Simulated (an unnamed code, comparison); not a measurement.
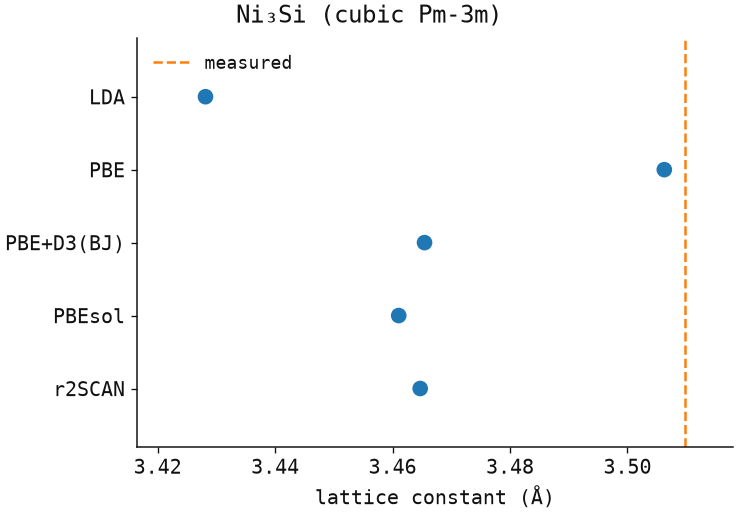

The picture above shows the lattice constant a (Pm-3m, standard setting) by several levels of theory beside the measured value for Ni₃Si (cubic Pm-3m), space group Pm-3m (No. 221).

Method: density functional and related methods for the ideal system with static nuclei, beside a published experiment (unnamed code).

The measurement: diffraction, literature.

Settings: LDA: 420 eV, k mesh 12×12×12, own relaxed cell; PBE: 420 eV, k mesh 12×12×12, own relaxed cell; PBE+D3(BJ): 420 eV, k mesh 12×12×12, own relaxed cell; PBEsol: 420 eV, k mesh 12×12×12, own relaxed cell; r2SCAN: 500 eV, k mesh 12×12×12, own relaxed cell.

What is the measured value?

The measured value is 3.5098 Å.

Which level comes nearest, and how far is each from the measurement?

Nearest: PBE. From nearest to farthest: PBE 3.506 (−0.1 %); PBE+D3(BJ) 3.465 (−1.3 %); r2SCAN 3.465 (−1.3 %); PBEsol 3.461 (−1.4 %); LDA 3.428 (−2.3 %) (values in Å).

Do the levels err to one side?

All levels lie below the measurement.

Note: measured value quoted from an earlier experiment; about the measurement: literature experimental value used as calculation input; about the measurement and the calculation: same cubic lattice constant of the same phase; measured by diffraction (literature value, temperature not given) against static nuclei; runs made as convergence tests (coarser mesh, lower cutoff, thinner slab) are left out here.

Notes kept with the whole set of runs made for this paper; some concern runs or levels that aren't shown here:
- Warning in the output of PBE, cutoff lowered to 240 eV probe on 6×6×6, PBE, cutoff lowered to 240 eV relax on 12×12×12, PBE, cutoff lowered to 240 eV tight on 12×12×12: Warning: basis.ecutwfc = 240 eV is below the records' recommended 420 eV, and the density's cutoff is lower with it unless basis.ecutrho_ratio is high enough to keep the records' density cutoff: compare with a run at a higher cutoff
- The levels marked 'coarse k mesh' or 'cutoff lowered' are unconverged on purpose, to show what the saving costs.
- The runs used are flagged as follows: the cutoff lies below the one recommended for the datasets (PBE, cutoff lowered to 240 eV probe on 6×6×6, PBE, cutoff lowered to 240 eV relax on 12×12×12, PBE, cutoff lowered to 240 eV tight on 12×12×12).
- The levels differ in their occupations: smearing of 0.15 eV for PBE, coarse k mesh; smearing of 0.1 eV for PBE, cutoff lowered to 240 eV, LDA, PBE, PBE+D3(BJ), PBEsol, r2SCAN.
- A check of the database entry that serves as start cell says: an axis about 0.9 % long against later determinations. It is no reference to that extent; relaxed levels don't depend on it.

Wall times with 4 atoms in the input, where recorded: PBE single point (3 runs), 1.2 to 1.7 s each; PBE cell relaxation (5 runs), 6.9 s to 4.5 min each; PBEsol cell relaxation, 29 s; PBE+D3(BJ) cell relaxation, 31 s; LDA cell relaxation, 32 s; r2SCAN cell relaxation, 80 s. They ran on one thread of AMD EPYC 7R43 (Zen 3). Launch command: `dft run input.yaml --threads 1 --pin off --max-ram 2560MiB --backend cpu --events-out ev --progress --plain --runs-dir out`. Each time covers all that its run computed. The hosts were shared, and the unnamed code was a development build.
